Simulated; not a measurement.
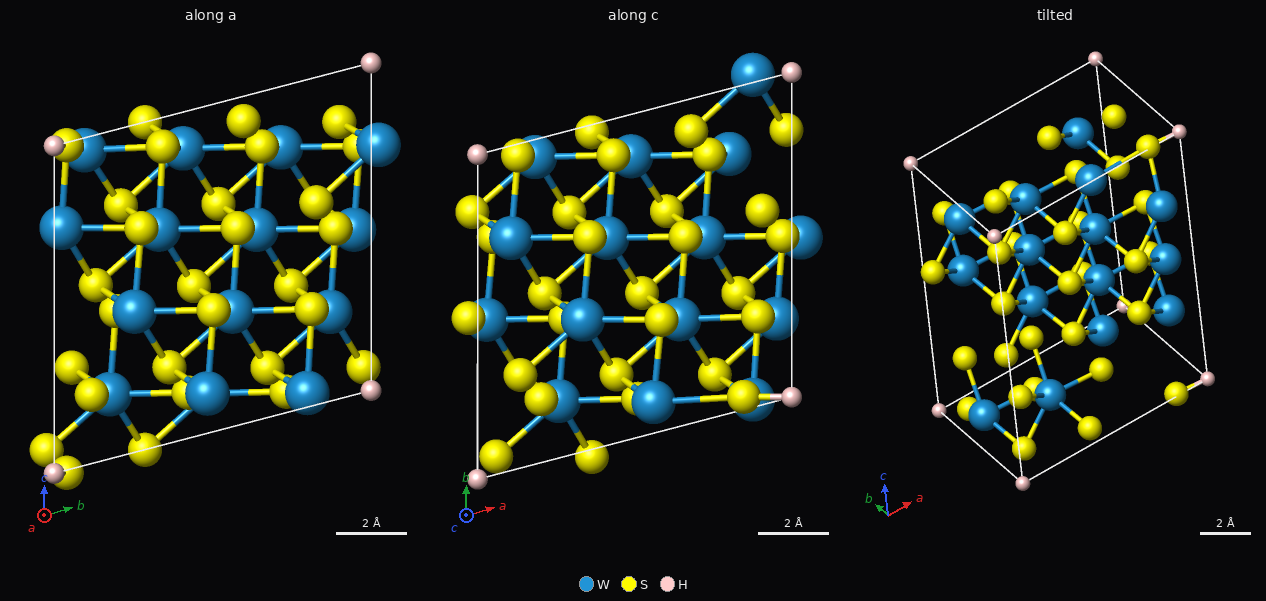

An orthographic ball-and-stick view of the structure, along the a axis, along the c axis and slightly off an axis. The parallelepiped is the simulation cell.

The stoichiometry is HW13S26. There is no symmetry operation other than the lattice translations (P1). The cell holds 40 atoms (1 H, 13 W, 26 S), Z = 1. Each W atom is coordinated by six S in a distorted trigonal prismatic arrangement at about 2.4 to 2.8 Å. Each H has one S at about 1.5 Å. Some metal-metal contacts may not be counted. The contacts within bonding distance build HW13S26 layers parallel to (111).

Origin of the cell: a structure listed in the Materials Project, repeated into a supercell with a point defect put in. The atoms were relaxed in a fixed cell with DFT PBE, scalar-relativistic, plane waves, PAW.

Cost: the PBE relaxation behind this (40 atoms in its input) took 84 s of wall time on 4 threads of Intel Xeon 6975P-C (Granite Rapids), with a peak memory of 3.4 GiB. The host was shared, and the program was a development build.
